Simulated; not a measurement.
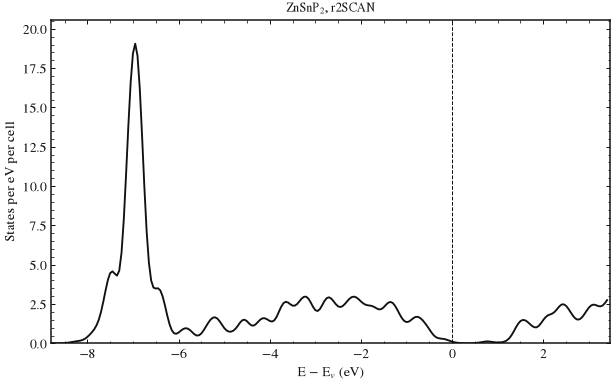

Density of states. Energies are counted from the top of the valence band. The curve is built from the levels of the k mesh with Gaussians 0.3 eV wide, which also blur the band edges.

The input:

```
crystal:
  lattice:
    - [4.0052248106, -0.0823073699, 0.0]
    - [-0.0823073699, 4.0052248106, 0.0]
    - [0.0, 0.0, 5.6299616853]
  atoms:
    - { symbol: Zn, position: [0.0, 0.0, 0.0] }
    - { symbol: Sn, position: [0.5, 0.5, 0.5] }
    - { symbol: P, position: [0.0, 0.5, 0.2269203651] }
    - { symbol: P, position: [0.5, 0.0, 0.7730796349] }
kpoints:
  mp_grid: { grid: [6, 6, 4] }
  band_path:
    path:
      - [0.0, 0.0, 0.0]
      - [0.0, 0.5, 0.0]
      - [0.5, 0.5, 0.0]
      - [0.0, 0.0, 0.5]
      - [0.0, 0.5, 0.5]
      - [0.5, 0.5, 0.5]
    npoints: 1
hamiltonian:
  xc: r2scan
scf:
  occupations: { method: fixed }
  n_extra_bands: 5
output:
  forces: true
  stress: true
  eigenvalues: true
```

Launched with:
```bash
dft run input.yaml --threads 4 --pin off --max-ram 5529MiB --backend cpu --events-out ev --progress --plain --runs-dir out
```

Metal or insulator, going by the density of states?

Answer. There is a gap; over the k points computed it is 0.74 eV (indirect; the smallest direct gap is 0.82 eV).

Where is the tallest peak of the filled states in the window?

Answer. Within the window shown, the tallest peak of the filled states lies 6.9 eV under the valence-band top, at about 19 states per eV and cell.

Timing: the r2SCAN single point behind this (4 atoms in its input) took 5 s on 4 threads of AMD EPYC 7R43 (Zen 3). The host was shared, so the time is rough. The program was a development build.
